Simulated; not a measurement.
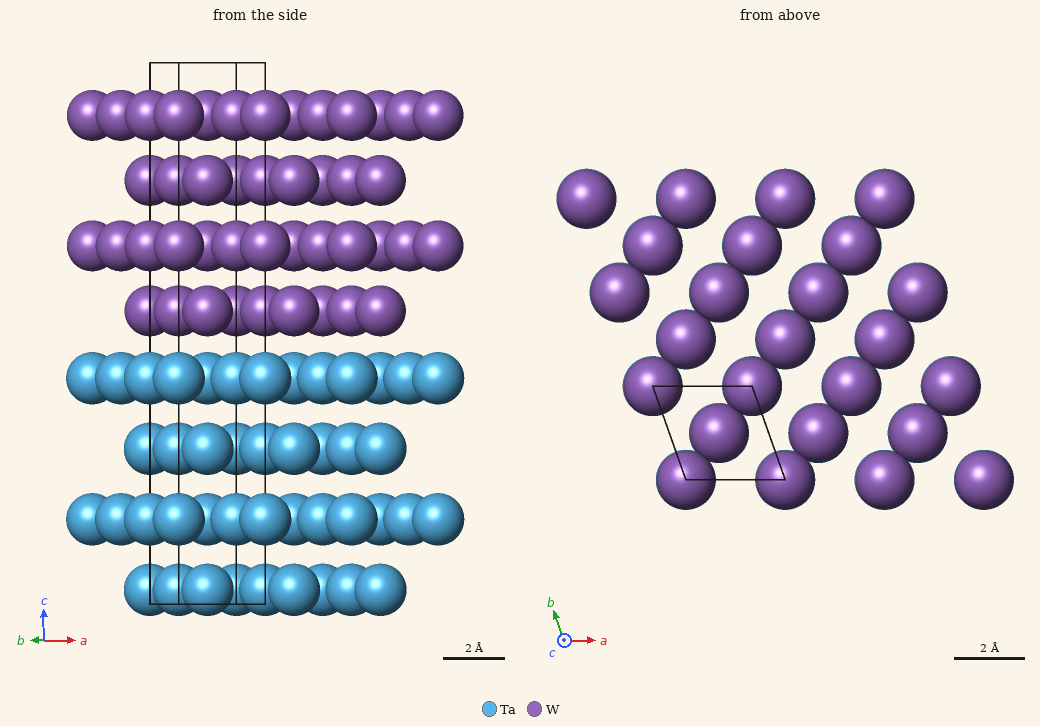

A spheres-only picture of a periodic stack of two materials, seen from the side and from above; the box is the simulation cell in a reduced setting, and 3×3 cells are drawn in the plane (a layer on the cell's face shows at both ends).

Question: What does the stack consist of?

Answer: Ta (1 1 0) (Im-3m, 4 atoms) and W (1 1 0) (Im-3m, 4 atoms).

Question: Give the in-plane cell and the period of the stack.

Answer: The in-plane vectors are 2.84 and 2.84 Å long, those of Ta, to which W is strained; the stack repeats after 17.8 Å.

The atoms and the stacking vector were relaxed with DFT PBEsol, scalar-relativistic, plane waves, PAW, the in-plane cell held. The two parents, named as they started, are listed structures, not always the stable forms, and thin layers can change their stacking on relaxation.

Cost: the PBEsol cell relaxation behind this (8 atoms in its input) took 4.6 min of wall time on one thread (processor not recorded). The program was a development build.
